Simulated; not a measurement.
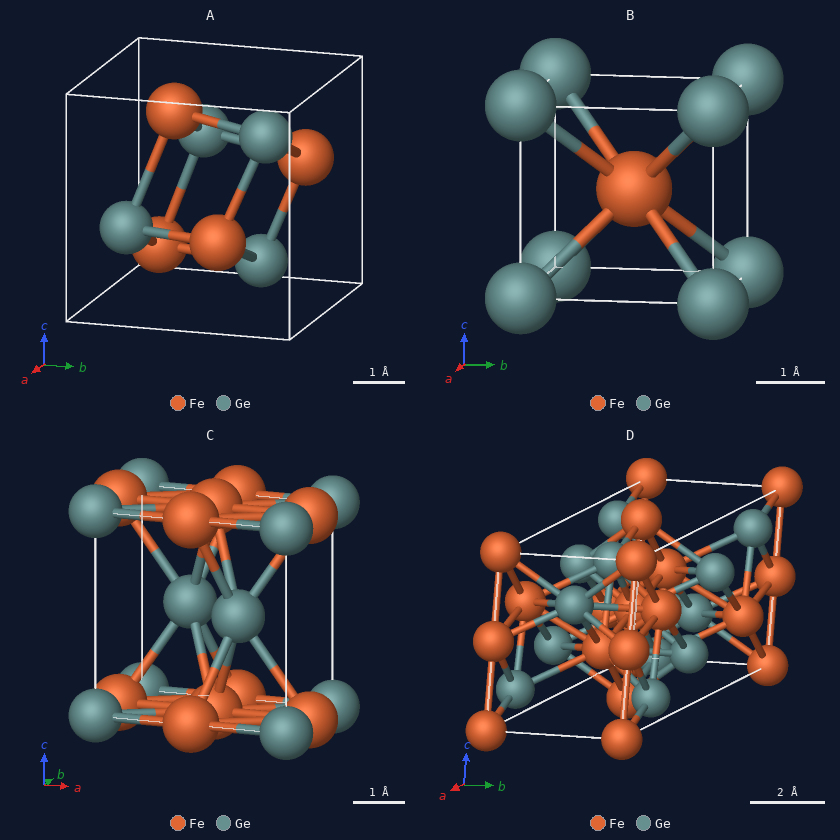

Four structures of FeGe, each relaxed to rest (conventional cells in solid outline, small ones repeated, each panel with its own scale). Method: DFT PBE, scalar-relativistic, plane waves, PAW, with collinear spins.

**What are the structures shown?**

A: 8 atoms a cell on a primitive cubic lattice, P2_13; B: caesium chloride (CsCl, B2) type, Pm-3m; C: 6 atoms a cell on a primitive hexagonal lattice, P6/mmm; D: 16 atoms a cell on a base-centred monoclinic lattice, C2/m.

**Rank them by energy, lowest first.**

C, then D (+23 meV/atom), A (+32 meV/atom) and B (+140 meV/atom), energies at zero smearing.

**Collect the results in a table.**

| panel | structure | E − E(lowest) (meV/atom) | volume (Å³/atom) | gap (eV) |
| --- | --- | --- | --- | --- |
| C | P6/mmm | 0 | 14.4 | metal |
| D | C2/m | 23 | 13.8 | metal |
| A | P2_13 | 32 | 12.7 | metal |
| B | Pm-3m | 140 | 12.1 | metal |

Some of these may be structure types tried for this composition rather than known phases, and the most stable form need not be among them. Gaps are taken on the k-mesh, the band path or extra points of each run.

Timing: 4 timed runs behind this (inputs of 2 to 8 atoms) took 76 s to 12 min of wall time each, on 1 to 4 threads of various Intel Xeon processors. Launch command of the longest: `dft run input.yaml --threads 4 --pin off --max-ram 10240MiB --backend cpu --events-out ev --progress --plain --runs-dir out`. The hosts were shared, so the times are rough. The program was a development build.
